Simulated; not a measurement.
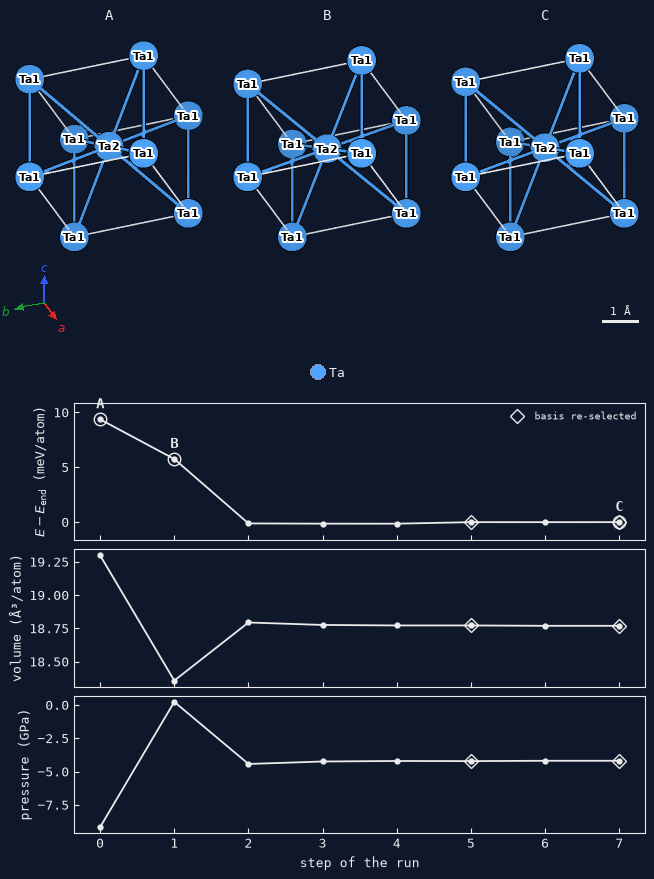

Frames of a relaxation of a crystal of Ta (set up in I4/mmm), marked on the history of the run. A ball-and-stick model of the cell of the calculation, seen from a free direction.

Case: biaxial strain in the a-b plane of +4.0 %; c and atoms relaxed.

All numbers below come from an electronic-structure code, DFT PBE, scalar-relativistic, plane waves, PAW. Set-up: plane-wave cutoff 420 eV; k-point mesh 16 × 16 × 16; occupations gaussian; smearing width 0.1 eV; no spin polarisation; cell relaxed at fixed a, b, gamma; force threshold 0.008 eV/Å; at most 40 steps.

### Describe the path.

No atom moves by more than 0.005 Å relative to the cell. The drawn cell changes as follows: a = b unchanged at 3.452 Å, c 3.239 → 3.151 Å (−2.7 %); the volume changes by −2.7 %. Some distances before and after: Ta1–Ta1 3.239 → 3.151 Å, Ta1–Ta2 2.929 → 2.905 Å. The space group stays I4/mmm (No. 139). Over 5 accepted moves (7 points after the start) the energy falls by 9.4 meV per atom. All forces vanish by symmetry, so only the cell relaxes. Pressure: −9.16 GPa at the start and −4.18 GPa at the end. At 2 points the geometry stayed and the basis and grid were re-selected for the new cell (energy shift of 0.1 meV per atom at most each time). Cost: 93 s on 1 thread of Arm Neoverse V2 (shared host), peak memory 0.49 GiB. Energy changes below include the shifts from bases selected anew. From step 0 to 1: volume −4.9 %, energy −3.6 meV per atom. From step 1 to 7: volume +2.2 %, energy −5.8 meV per atom.

```json
{"step": "0", "E − E(0), meV/atom": "0.00", "pressure, GPa": "-9.16", "volume, Å³/atom": "19.299", "note": ""}
{"step": "1", "E − E(0), meV/atom": "-3.62", "pressure, GPa": "0.24", "volume, Å³/atom": "18.358", "note": ""}
{"step": "2", "E − E(0), meV/atom": "-9.49", "pressure, GPa": "-4.42", "volume, Å³/atom": "18.795", "note": ""}
{"step": "3", "E − E(0), meV/atom": "-9.51", "pressure, GPa": "-4.24", "volume, Å³/atom": "18.776", "note": ""}
{"step": "4", "E − E(0), meV/atom": "-9.51", "pressure, GPa": "-4.20", "volume, Å³/atom": "18.772", "note": ""}
{"step": "5", "E − E(0), meV/atom": "-9.37", "pressure, GPa": "-4.21", "volume, Å³/atom": "18.772", "note": "same geometry, new basis"}
{"step": "6", "E − E(0), meV/atom": "-9.37", "pressure, GPa": "-4.18", "volume, Å³/atom": "18.770", "note": ""}
{"step": "7", "E − E(0), meV/atom": "-9.37", "pressure, GPa": "-4.18", "volume, Å³/atom": "18.770", "note": "same geometry, new basis"}
```
